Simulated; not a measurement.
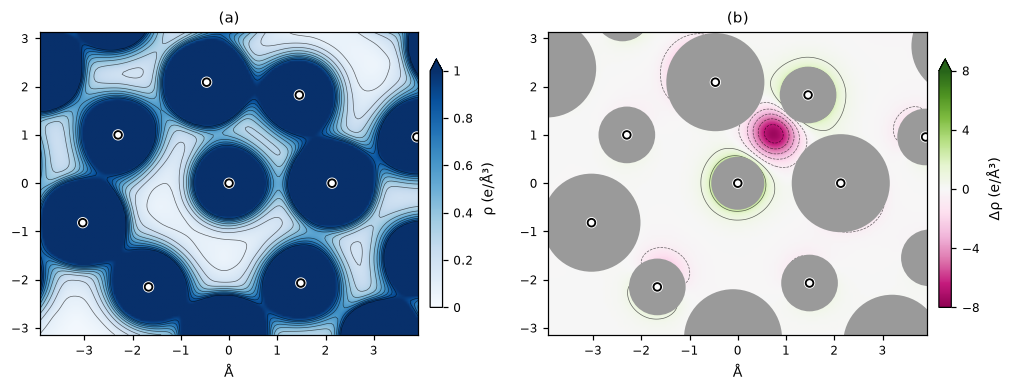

A point defect in Ta2O5, in a 56-site supercell (relaxed): (a) valence pseudo-density and (b) its difference from the perfect crystal, on a plane through the defect site (centre) and two of its neighbours; periodic copies of the defect may show near the edges. Circles mark nuclei; grey discs cover the cores in (b).

Host space group P2/m; k mesh 2×1×1, Gaussian smearing of 0.05 eV; spin-polarised. The host cell comes from a database of computed structures, not from a measurement. Periodic copies of the defect are only 7.9 Å apart, so its states may overlap. The defect started at one place with small seeded moments; other sites and spin states weren't tried.

These are results of DFT PBE, scalar-relativistic, plane waves, PAW, not measurements.

Question: Which defect is it: a tantalum vacancy, interstitial Li or interstitial F?

Answer: Interstitial F: the cell holds an extra atom off the host sites. Counted by group (filled d shells left out), the cell holds 7 valence electrons more than the perfect one, and no moment. The electron count is odd, yet no moment remains: both spins share partly filled bands (by smearing, or filled at some k-points only), which isn't shown to be the ground state.

Run times: 97 s (neutral defect) and 4.7 s (perfect supercell), on 8 threads of Arm Neoverse V2, on a shared host.
